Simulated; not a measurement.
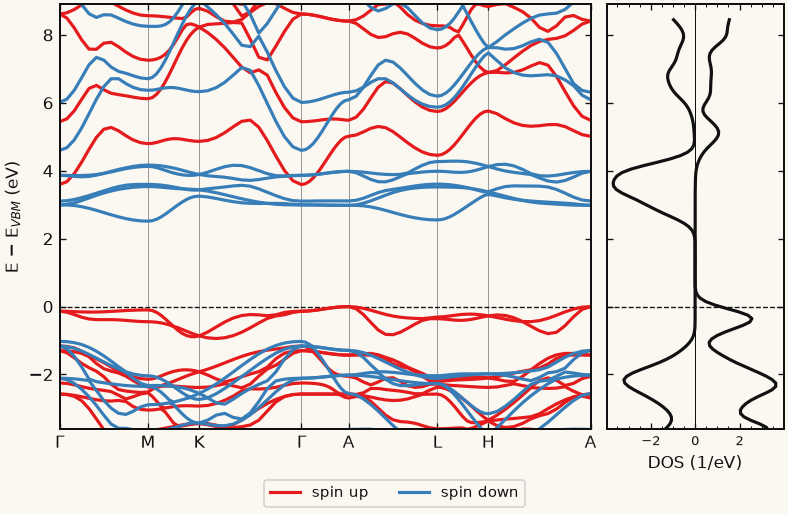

Band structure and density of states. Energies are counted from the top of the valence band. The path runs straight from each named point to the next. Spin-down states are drawn negative. The DOS curve is built from the levels of the k mesh with Gaussians 0.55 eV wide, which also blur the band edges; ripples of that width can come from the mesh.

What lattice type does the k path imply?

Answer. A hexagonal (primitive) lattice: the path Γ–M–K–Γ–A–L–H–A runs through the special points of its Brillouin zone.

This input was run:

```yaml
crystal:
  lattice:
    - [3.82, 0.0, 0.0]
    - [-1.91, 3.3082170425, 0.0]
    - [0.0, 0.0, 6.19]
  atoms:
    - { symbol: Br, position: [0.6666666667, 0.3333333333, 0.75] }
    - { symbol: Br, position: [0.3333333333, 0.6666666667, 0.25] }
    - { symbol: Mn, position: [0.0, 0.0, 0.0], spin: 4.0 }
kpoints:
  mp_grid: { grid: [8, 8, 5] }
  band_path:
    path:
      - [0.0, 0.0, 0.0]
      - [0.5, 0.0, 0.0]
      - [0.3333333333, 0.3333333333, 0.0]
      - [0.0, 0.0, 0.0]
      - [0.0, 0.0, 0.5]
      - [0.5, 0.0, 0.5]
      - [0.3333333333, 0.3333333333, 0.5]
      - [0.0, 0.0, 0.5]
    npoints: 12
scf:
  occupations: { method: fermi_dirac, width: 0.05 }
hamiltonian:
  xc: r2scan
  pseudopotentials: { kind: all_electron, lapw: { basis_error: 0.002 } }
magnetization:
  spin_polarized: true
output:
  forces: true
  stress: true
  eigenvalues: true
```

System: CdI2-type MnBr2, space group P-3m1, 3 atoms in the cell.

Level of theory: r2SCAN, all-electron LAPW, collinear spin, ferromagnetic start, no spin-orbit coupling, 8×8×5 k mesh, Fermi-Dirac smearing of 0.05 eV.

Is there a gap? Give its size, its kind and where the band edges lie.

Answer. A semiconductor. The gap along this path is 2.52 eV and indirect, from the valence-band top at A to the conduction-band bottom at M; the smallest direct gap within one spin is 3.73 eV, at Γ. The top filled level has spin up and the bottom empty one spin down.

The run ends ferromagnetic, with 5.00 μB a cell. The cell's inner coordinates are idealised or old. Spin-orbit coupling is left out, which matters for Br. The magnetic state is the one that this start led to; another may lie lower. LDA, GGA and most meta-GGA functionals understate gaps.

Time and hardware: the r2SCAN band structure behind this (3 atoms in its input) took 22 s (wall time) on 4 threads of Arm Neoverse V2, with a peak memory of 0.72 GiB. Launch command: `dft run input.yaml --threads 4 --pin off --max-ram 12288MiB --backend cpu --events-out ev --progress --plain --runs-dir out`. The host was shared, so the time is rough. The program was a development build.
